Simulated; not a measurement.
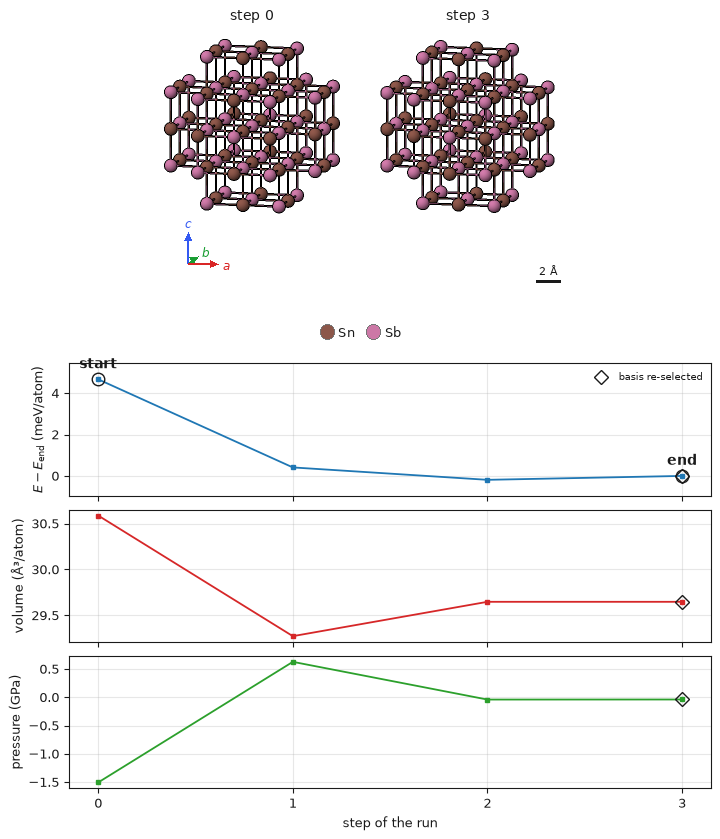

First and last geometry of a relaxation of solid SnSb (a generated structure, set up in Fm-3m), with the history of the run. A ball-and-stick model of the conventional cell (4 times the calculation's cell), seen slightly off an axis. Lengths and directions refer to the drawn axes.

Case: In → Sn, Te → Sb on all its sites, cell and atoms relaxed.

All numbers below come from DFT PBE, scalar-relativistic, plane waves, PAW. Set-up: plane-wave cutoff 420 eV; k-point mesh 12 × 12 × 12; occupations gaussian; smearing width 0.1 eV; no spin polarisation; cell and atoms relaxed; force threshold 0.01 eV/Å; at most 60 steps.

Q: What do the curves and the structures tell?

A: It converged. No atom moves by more than 0.005 Å relative to the cell. The volume changes by −3.1 %, with a = b = c 6.255 → 6.190 Å (−1.0 %). Near-neighbour distances that change, for instance: Sb–Sn 3.127 → 3.095 Å. The space group stays Fm-3m (No. 225). Over 2 accepted moves (3 points after the start) the energy falls by 4.7 meV per atom. All forces vanish by symmetry, so only the cell relaxes. Pressure: −1.51 GPa at the start and −0.04 GPa at the end. At 1 point the geometry stayed and the basis and grid were re-selected for the new cell (energy shift of 0.2 meV per atom at most each time).

```
step  E − E(0), meV/atom  pressure, GPa  volume, Å³/atom                      note
   0                0.00          -1.51           30.587                          
   1               -4.26           0.63           29.274                          
   2               -4.86          -0.04           29.648                          
   3               -4.67          -0.04           29.648  same geometry, new basis
```

Cost: the PBE cell relaxation behind this (2 atoms in its input) took 8.4 s (wall time) on one thread (processor not recorded). The program was a development build.
